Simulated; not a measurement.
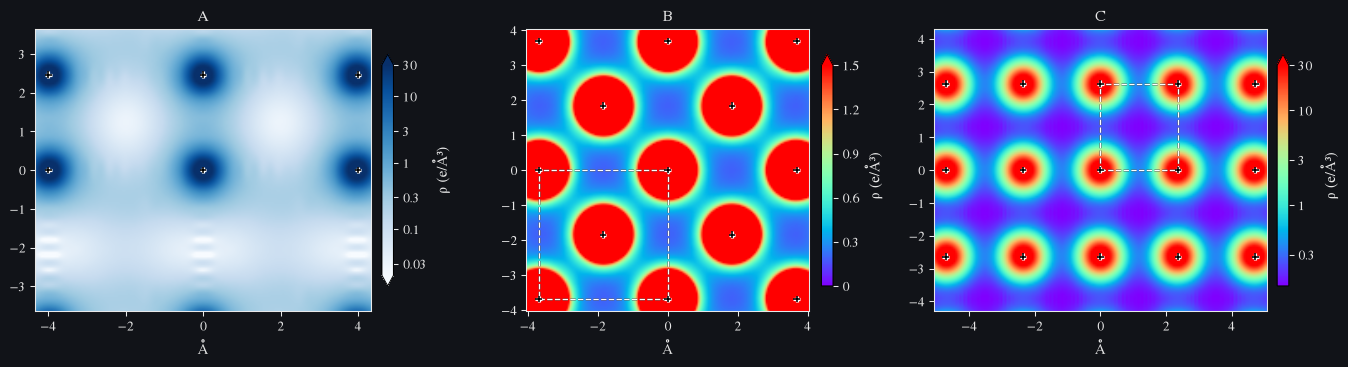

The valence charge density (pseudo) of 3 systems, each on a plane through atoms (crosses mark nuclei in the plane).

All numbers below come from an electronic-structure code, DFT PBEsol, scalar-relativistic, plane waves, PAW.

System 1: Ge, the (010) plane of the conventional cell. Space group P6₃/mmc; a cell that goes back to a database of computed crystals (as listed there, or changed since), not necessarily the ambient phase.

System 2: Rh, the (010) plane of the conventional cell. Space group Fm-3m; changed on purpose from its base cell (strain -0.030 along x and y, -0.030 along z, atoms carried along); computed pressure about 26 GPa in this cell; computed without spin polarisation.

```cif
data_structure
_symmetry_space_group_name_H-M 'P 1'
_symmetry_Int_Tables_number 1
_cell_length_a 3.6890
_cell_length_b 3.6890
_cell_length_c 3.6890
_cell_angle_alpha 90.000
_cell_angle_beta 90.000
_cell_angle_gamma 90.000
_cell_volume 50.20
loop_
_atom_site_label
_atom_site_type_symbol
_atom_site_fract_x
_atom_site_fract_y
_atom_site_fract_z
_atom_site_occupancy
Rh1 Rh 0.00000 0.00000 0.00000 1
Rh2 Rh 0.50000 0.50000 0.00000 1
Rh3 Rh 0.50000 0.00000 0.50000 1
Rh4 Rh 0.00000 0.50000 0.50000 1
```

System 3: Cu, the (010) plane of the conventional cell. Space group Cmcm; a cell that goes back to a database of computed crystals (as listed there, or changed since), not necessarily the ambient phase; computed without spin polarisation.

```
Cu
1.0
     2.36072    0.00000    0.00000
     0.00000    7.70407    0.00000
     0.00000    0.00000    2.63789
Cu
4
Direct
  0.00000 0.86613 0.25000
  0.50000 0.36613 0.25000
  0.00000 0.13387 0.75000
  0.50000 0.63387 0.75000
```

Question: Match each panel to its system.

Answer: Panel A is system 1, Ge: the plane holds Ge. Ge–Ge (2.47 Å): ρ is about 0.49 e/Å³ halfway. Panel B is system 2, Rh: the plane holds Rh. Rh–Rh (2.61 Å): ρ is about 0.43 e/Å³ halfway. Panel C is system 3, Cu: the plane holds Cu. Cu–Cu (2.36 Å): ρ at the midpoint is about 0.36 e/Å³.

Wall-clock times: PBEsol cell relaxation (4 atoms), 32 s on 2 threads; PBEsol single point (2 runs), 5.4 to 82 s each on one thread. They ran on Intel Xeon Platinum 8259CL (Skylake/Cascade Lake). Launch command of the longest: `dft run input.yaml --threads 1 --pin off --max-ram 2560MiB --backend cpu --events-out ev --progress --plain --runs-dir out`. Each time covers all that its run computed. The hosts were shared with other jobs. The program was a development build.
